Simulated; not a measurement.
# Calculations on Ru

**1. Scan**

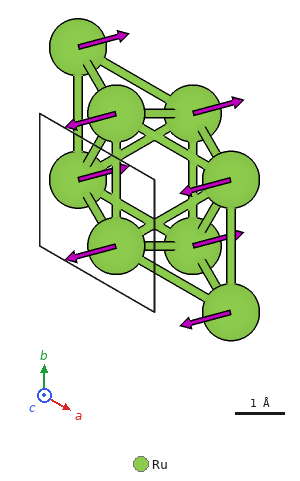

A scan of a crystal of Ru (P6_3/mmc): a normal mode at the zone centre (one arbitrary combination within a set of 2 degenerate modes) is frozen in with the cell fixed, the amplitude being the largest displacement of an atom. The picture shows the reference cell. The purple arrows give the direction of positive displacement. The picture is a ball-and-stick view of the cell of the calculation, repeated 2 × 2 × 1 with one cell outlined, seen along the c axis.

Computed with an electronic-structure code, DFT PBE, scalar-relativistic, plane waves, PAW. Set-up: plane-wave cutoff 420 eV; k-point mesh 24 × 24 × 14; occupations gaussian; smearing width 0.15 eV; no spin polarisation. Energies (free energies at the smearing named) are counted from the relaxed crystal.

Input
```yaml
crystal:
  lattice:
    - [2.7200250909, 0.0, 0.0]
    - [-1.3600125454, 2.3556108276, 0.0]
    - [0.0, 0.0, 4.2967694965]
  atoms:
    - { symbol: Ru, position: [0.3333333333, 0.6666666667, 0.25] }
    - { symbol: Ru, position: [0.6666666667, 0.3333333333, 0.75] }
basis:
  ecutwfc: 420
kpoints:
  mp_grid: { grid: [24, 24, 14] }
hamiltonian:
  xc: pbe
scf:
  occupations: { method: gaussian, width: 0.15 }
output:
  forces: true
  stress: true
  eigenvalues: true
```

Run as
```bash
dft run input.yaml --threads 2 --pin off --max-ram 5120MiB --backend cpu --events-out ev --progress --plain --runs-dir out
```

### Give the energy at each point (the amplitude: −0.200, −0.150, −0.100, −0.050, 0.000, 0.050, 0.100, 0.150, 0.175, 0.200 Å).

```csv
largest displacement (Å),E − E(ref) (meV/cell)
−0.200,487
−0.150,286
−0.100,132
−0.050,34
0.000,0
0.050,35
0.100,139
0.150,312
0.175,421
0.200,540
```

The harmonic wavenumber of the mode is 192 cm⁻¹, a stable vibration. The lowest computed point lies at the amplitude 0.00 Å (0 meV/cell). At the ends of the scan the energy is 487 meV/cell (−0.20 Å) and 540 meV/cell (0.20 Å). The well is nearly symmetric. At the highest point the shortest interatomic distance is 2.52 Å, against 2.66 Å in the reference.

The computed profile:

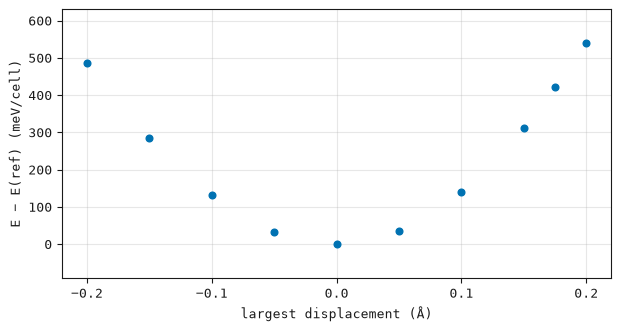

**2. Scan**

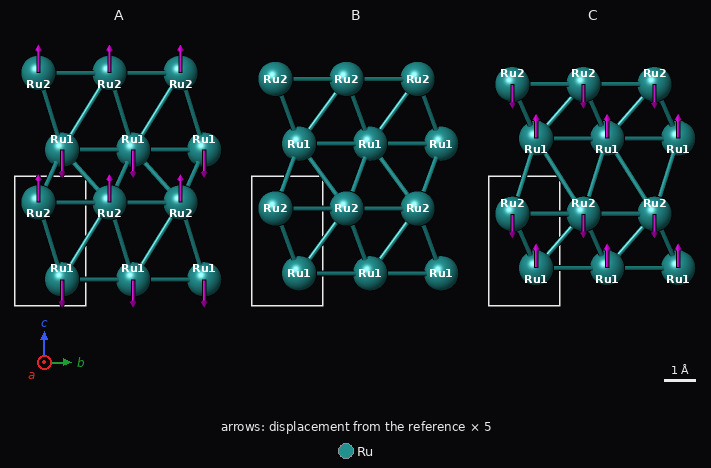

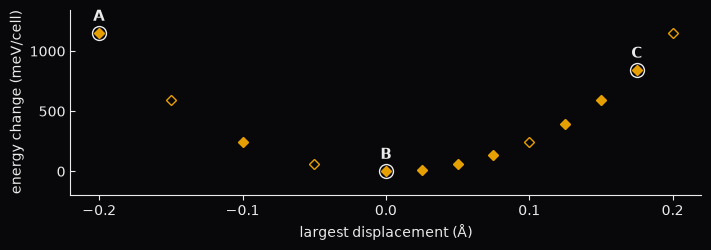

Energy scan for solid Ru (P6_3/mmc), in which a normal mode at the zone centre is frozen in with the cell fixed, the amplitude being the largest displacement of an atom. The lettered frames are marked on the plot. Hollow markers are points alike by symmetry, not computed again. The picture is a ball-and-stick view of the cell of the calculation, repeated 3 × 3 × 2 with one cell outlined, seen along the a axis. Purple arrows: displacements from the reference.

Computed with DFT PBE, scalar-relativistic, plane waves, PAW. Settings: plane-wave cutoff 420 eV; k-point mesh 24 × 24 × 14; occupations gaussian; smearing width 0.15 eV; no spin polarisation. Energies (free energies at the smearing named) are counted from the relaxed crystal.

**Read off the main features of the energy profile.**

The harmonic wavenumber of the mode is 251 cm⁻¹, a stable vibration. The lowest computed point lies at the amplitude 0.00 Å (0 meV/cell). The end points stand at 1149 meV/cell (−0.20 Å) and 1149 meV/cell (0.20 Å). The well is symmetric. At the highest point the shortest interatomic distance is 2.35 Å, against 2.66 Å in the reference. The distortion takes the space group from P6_3/mmc to P-3m1.

The computed points:

```tsv
largest displacement (Å)	energy change (meV/cell)
−0.200	1149
−0.150	593
−0.100	246
−0.050	59
0.000	0
0.025	15
0.050	59
0.075	135
0.100	246
0.125	397
0.150	593
0.175	841
0.200	1149
```

Points that are alike by symmetry were computed once.

**3. Energy map**

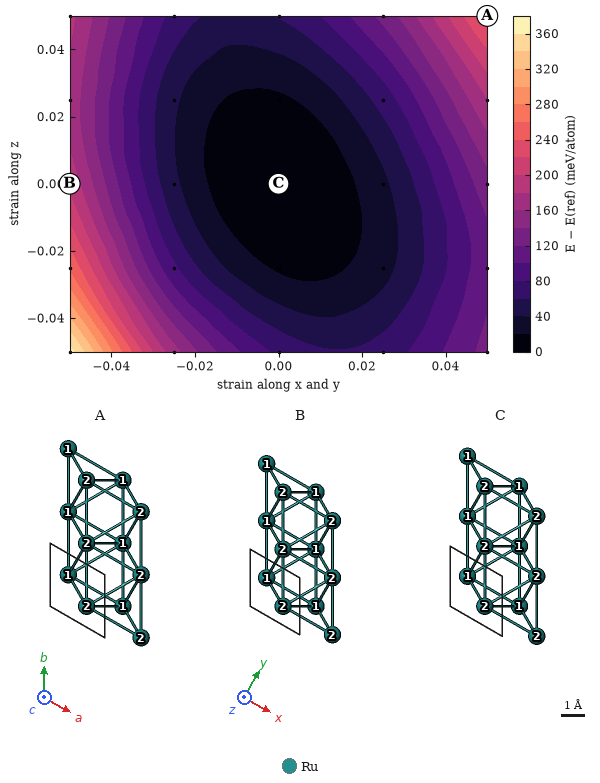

Crystalline Ru (P6_3/mmc): the cell is strained equally along x and y and separately along z, with the atoms kept at their fractional coordinates. x, y and z are the Cartesian axes of the input. The map is interpolated between the computed points (dots). The lettered frames are marked on it. The picture is a ball-and-stick view of the cell of the calculation, repeated 2 × 3 × 1 with one cell outlined, seen along the c axis.

These are results of DFT PBE, scalar-relativistic, plane waves, PAW, not measurements. Settings: plane-wave cutoff 420 eV; k-point mesh 24 × 24 × 14; occupations gaussian; smearing width 0.15 eV; no spin polarisation. Energies (free energies at the smearing named) are counted from the relaxed crystal.

**Where is the lowest point of the map, and what else does it tell?**

In pairs of (strain along x and y; strain along z): the lowest computed point lies at (0.000, 0.000) (0 meV/atom), the highest at (−0.050, −0.050) (368 meV/atom). The valley is tilted: raising the in-plane strain is made harder by raising the strain along z. Over the ranges scanned the energy rises more along the first axis, the in-plane strain. The pressure runs from −31.8 GPa at (0.050, 0.050) to 69.5 GPa at (−0.050, −0.050). The frames lie at A (0.050, 0.050): 249 meV/atom, B (−0.050, 0.000): 194 meV/atom, C (0.000, 0.000): 0 meV/atom.

The computed points:

Rows: strain along x and y; columns: strain along z; values in meV/atom.

```tsv
	−0.050	−0.025	0.000	0.025	0.050
−0.050	368	257	194	173	186
−0.025	167	84	45	44	73
0.000	75	17	0	17	61
0.025	69	34	35	68	126
0.050	127	113	132	179	249
```

**4. One mode**

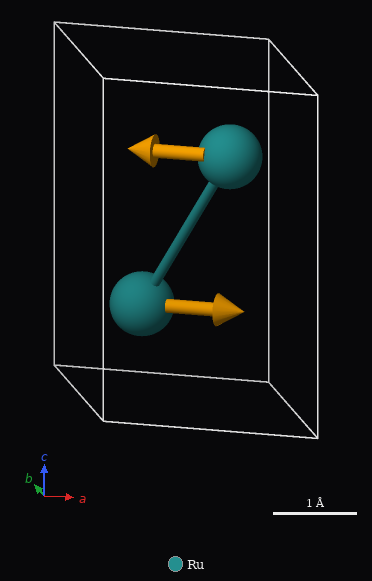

One vibrational mode of crystalline Ru at the zone centre. Displacements are drawn as orange arrows; their common scale and sign are arbitrary. A ball-and-stick model of the cell of the calculation, seen slightly off an axis.

The calculation used DFT PBE, scalar-relativistic, plane waves, PAW. Settings: plane-wave cutoff 420 eV; k-point mesh 24 × 24 × 14; occupations gaussian; smearing width 0.15 eV; no spin polarisation.

> Describe the mode and give its frequency.

This is the E₂g mode (doubly degenerate; one member of the set is drawn) at 192 cm⁻¹, the lowest optical level, Raman-active by symmetry. All motion is along a; atoms of one kind move against one another, with no net shift of their sublattice.

Wall time of the runs, where recorded: PBE single point (41 runs, 2 atoms), 4.9 to 28 s each; PBE phonon run, 28 s. They ran on 2 threads of virtual AMD Turin (Zen 5). This isn't a like-for-like benchmark. The hosts were shared, so the times are rough. The program was a development build.
